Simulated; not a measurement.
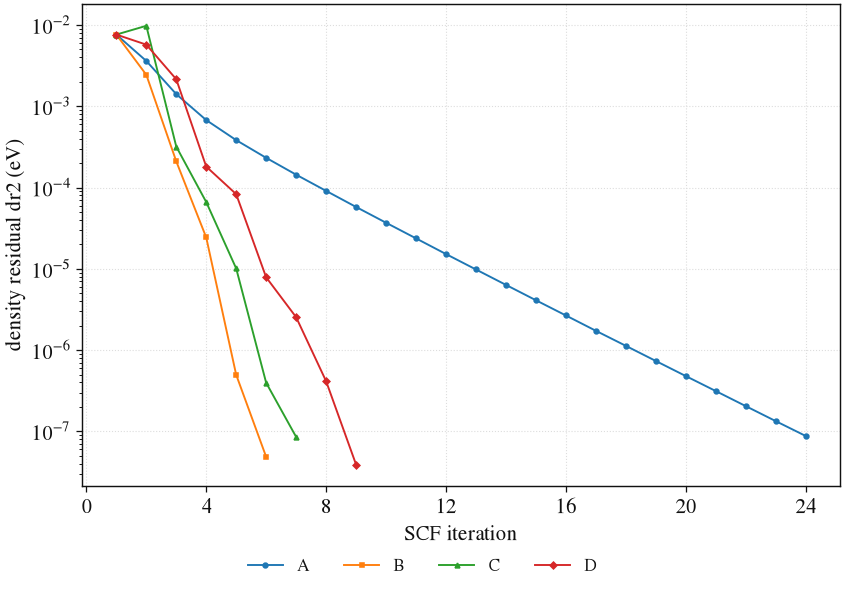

The same cell was run with different SCF settings; each curve is one run.
System: LiP (P2_1/c, 16 atoms in the cell).
Method: DFT, PBE, PAW, plane waves, scalar-relativistic; cutoff 420 eV, 4×4×2 k-mesh, Gaussian smearing of 0.1 eV.
All start from atomic densities corrected by a trained network.

A: linear mixing, beta 0.2, no preconditioner
B: default SCF settings
C: Broyden, beta 0.9, history 2, no preconditioner
D: Broyden, beta 0.3, preconditioner kerker

Which runs converged, and in how many iterations?

Run B converged in 6 iterations. Run C converged in 7 iterations. Run D converged in 9 iterations. Run A converged in 24 iterations.

The converged runs agree in energy within 1 meV per atom.

Cost: 4 timed runs behind this (inputs of 16 atoms) needed 12 to 23 s of wall time each, on 2 threads of Arm Neoverse N1. The hosts were shared, and the program was a development build.
